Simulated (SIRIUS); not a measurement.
System: Sr (space group Fm-3m).

Calculation (SIRIUS 7.12.0): all-electron LAPW DFT, no spin polarisation; energies at scaled volumes of the given cell, shape and fractions fixed, counted from the fit's minimum, third-order Birch-Murnaghan fit. All runs: no spin polarisation.

k mesh 8×8×8; occupations Fermi–Dirac; smearing width 0.05 eV; potentials all electron FP LAPW.

Predict the energy against volume, with one curve for each functional. The cases: PBE + D3; PBE.

The fitted equilibrium volumes, smallest first, are PBE + D3 53.728, PBE 54.727 Å³/atom. The fitted bulk moduli, smallest first, are PBE + D3 10.7, PBE 11.8 GPa.

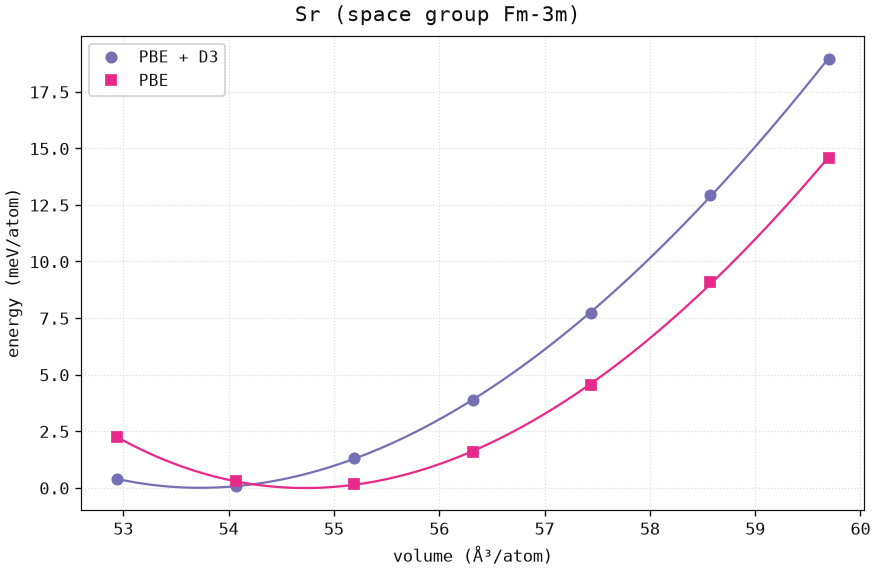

Wall time of the runs: PBE equation of state, 3.7 min; PBE+D3 equation of state, 3.7 min. They ran on one thread of Arm Neoverse V1. Each time covers all that its run computed. The hosts were shared with other jobs.
